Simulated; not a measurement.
**Rb2Te: density, localisation and related maps**

```
Rb Te
1.0
     8.75926    0.00000    0.00000
     0.00000    8.75926    0.00000
     0.00000    0.00000    8.75926
Rb Te
8 4
Direct
  0.25000 0.25000 0.25000
  0.75000 0.75000 0.25000
  0.75000 0.25000 0.75000
  0.25000 0.75000 0.75000
  0.75000 0.25000 0.25000
  0.25000 0.75000 0.25000
  0.25000 0.25000 0.75000
  0.75000 0.75000 0.75000
  0.00000 0.00000 0.00000
  0.50000 0.50000 0.00000
  0.50000 0.00000 0.50000
  0.00000 0.50000 0.50000
```

Space group Fm-3m; a structure from a database of computed crystals, not necessarily the ambient phase; started from the database structure prototype, which need not be the ambient phase; changed on purpose from its base cell (hydrostatic strain +2.4%).

Level of theory: DFT, r2SCAN, plane waves, PAW.

In a PAW calculation such maps are meaningful between the atoms, not at the nuclei.

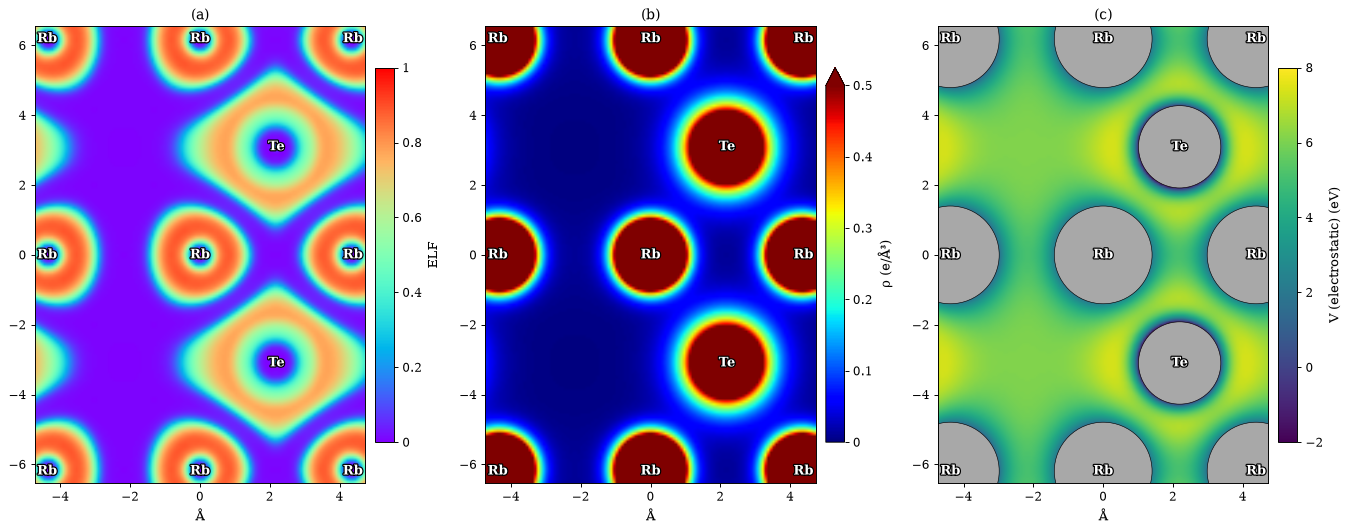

Figure 1. (a) ELF; (b) valence electron density; (c) electrostatic potential (local pseudopotential plus Hartree) felt by an electron on the (011) plane of the conventional cell. Grey discs cover the atomic cores in the potential map.

> Read the bonding off the picture.

The plane passes through Rb and Te nuclei.
Rb–Te (3.79 Å): ρ is about 0.07 e/Å³ halfway, with its minimum of 0.06 e/Å³ about 1.7 Å from Rb; the ELF peaks at about 0.75 in the valence shell of Te, 1.4 Å from its nucleus, and drops to about 0.05 between the two atoms: no shared electron pair shows on this line.
The density dies away to nearly zero in the voids.
The features right at Rb lie inside the PAW spheres, where the map follows smoothed inner orbitals and isn't to be read closely.
Outside the cores the potential energy rises away from the atoms and is highest about 1.9 Å from the nearest atoms; its zero is arbitrary.

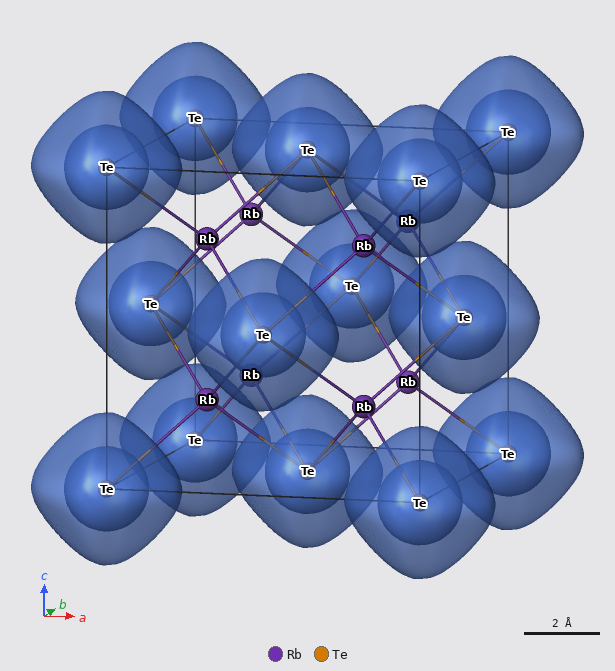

Figure 2. Isosurface of the ELF at 0.65 (blue), seen slightly off an axis. Core shells and regions of very low density are left out. Sticks mark near contacts.

> Where are the electrons localised?

The ELF exceeds this value in four regions wrapped around Te (the valence shell of each), counted in one cell of 12 atoms. Regions shared between cells count once.

> Does the calculation give a band gap?

It is gapped, with a Kohn–Sham gap of 2.2 eV on the k-point mesh (the band edges may lie off the mesh, which would make the gap smaller).

Time and hardware: the r2SCAN single point behind this (3 atoms in its input) took 3.4 s on 4 threads of Arm Neoverse V1, with a peak memory of 0.91 GiB. The command was `dft run input.yaml --threads 4 --pin off --max-ram 4608MiB --backend cpu --events-out ev --progress --plain --runs-dir out`. The host was shared with other jobs. The program was a development build.
